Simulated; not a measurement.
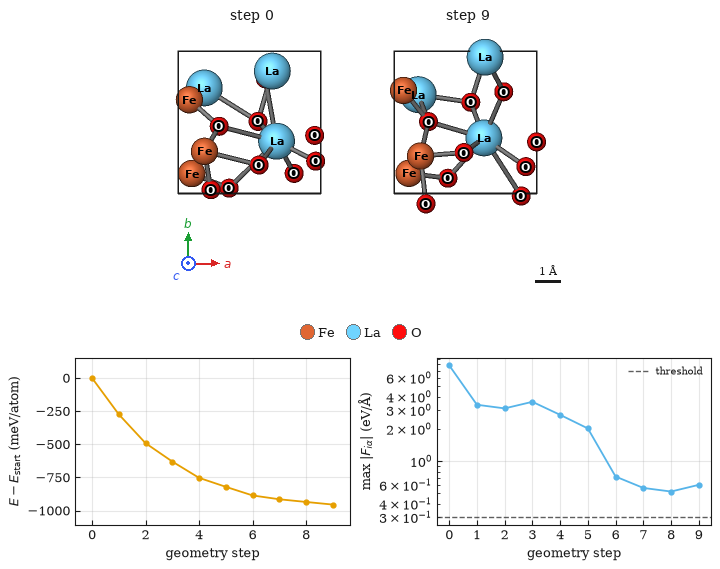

First and last geometry of a relaxation of an amorphous cell of composition LaFeO₃ (coarse preliminary run), with the history of the run. A ball-and-stick model of the cell of the calculation, seen along the c axis.

Level of theory: DFT PBE, scalar-relativistic, plane waves, PAW.

Input file:
```yaml
crystal:
  lattice:
    - [5.8671469032, 0.0, 0.0]
    - [0.0, 5.8671469032, 0.0]
    - [0.0, 0.0, 5.8671469032]
  atoms:
    - { symbol: Fe, position: [0.09420627, 0.1402976327, 0.3765766305], spin: 2.705 }
    - { symbol: Fe, position: [0.0778538434, 0.6587147924, 0.5555351356], spin: 2.705 }
    - { symbol: Fe, position: [0.1835056321, 0.2963841414, 0.8891781446], spin: 2.705 }
    - { symbol: La, position: [0.6898114819, 0.367806854, 0.4827042572] }
    - { symbol: La, position: [0.660459924, 0.8601561965, 0.0028389087] }
    - { symbol: La, position: [0.1826539906, 0.7418592651, 0.1114021231] }
    - { symbol: O, position: [0.611234836, 0.8053506014, 0.5672494219] }
    - { symbol: O, position: [0.9577664315, 0.4080947545, 0.990163204] }
    - { symbol: O, position: [0.3568349298, 0.0377182461, 0.2817408066] }
    - { symbol: O, position: [0.2295155569, 0.0266965193, 0.8011710736] }
    - { symbol: O, position: [0.5597391325, 0.5065422602, 0.1654319095] }
    - { symbol: O, position: [0.2873304767, 0.472399616, 0.6582966826] }
    - { symbol: O, position: [0.5669238018, 0.2003658348, 0.8288004702] }
    - { symbol: O, position: [0.8136790907, 0.1411673818, 0.237641772] }
    - { symbol: O, position: [0.9648872709, 0.227214167, 0.6219505531] }
basis:
  ecutwfc: 420
kpoints:
  mp_grid: { grid: [1, 1, 1] }
hamiltonian:
  xc: pbe
scf:
  occupations: { method: gaussian, width: 0.1 }
  lower_state_search: "off"
  convergence: { dr2_threshold: 0.0001 }
output:
  forces: true
  stress: false
  eigenvalues: true
  populations: true
magnetization:
  spin_polarized: true
relax:
  adjacent_minimum: "off"
  f_tol: 0.3
  max_steps: 10
```

Run as
```bash
dft run input.yaml --threads 8 --pin off --max-ram 14336MiB --backend cpu --events-out ev --progress --plain --runs-dir out
```

**Read the history and describe the run.**

The relaxation stopped without meeting its thresholds, so the last structure isn't shown to be converged. It used up its limit of 10 steps. The atom that moves furthest is O7 (1.15 Å along [2 −1 1]). Largest moves by element: O 1.15 Å, La 0.69 Å, Fe 0.69 Å. The cell doesn't change. Among the contacts that change: La6–O12 3.629 → 2.463 Å, Fe2–O7 2.871 → 1.741 Å, La4–O14 2.089 → 3.038 Å, Fe2–O10 2.744 → 1.840 Å. New near contacts form, among them: Fe2–O10 (2.74 → 1.84 Å), Fe2–O7 (2.87 → 1.74 Å), La5–O15 (3.58 → 2.82 Å), La6–O12 (3.63 → 2.46 Å). Bond angles that change, for instance: La4–O14–La5 136.3° → 89.7°, O7–La5–O13 69.2° → 112.1°, O13–La5–O14 75.0° → 117.3°. After 9 geometry steps the energy has fallen by 954 meV per atom. The largest force component goes from 7.9 to 0.6 eV/Å. Cost: 14 s on 8 threads of Intel(R) Xeon(R) 6975P-C (Granite Rapids) (shared host), peak memory 0.55 GiB.

Limits of the set-up: the periodic images lie only 5.9 Å apart, so the values are limited by the cell's size.
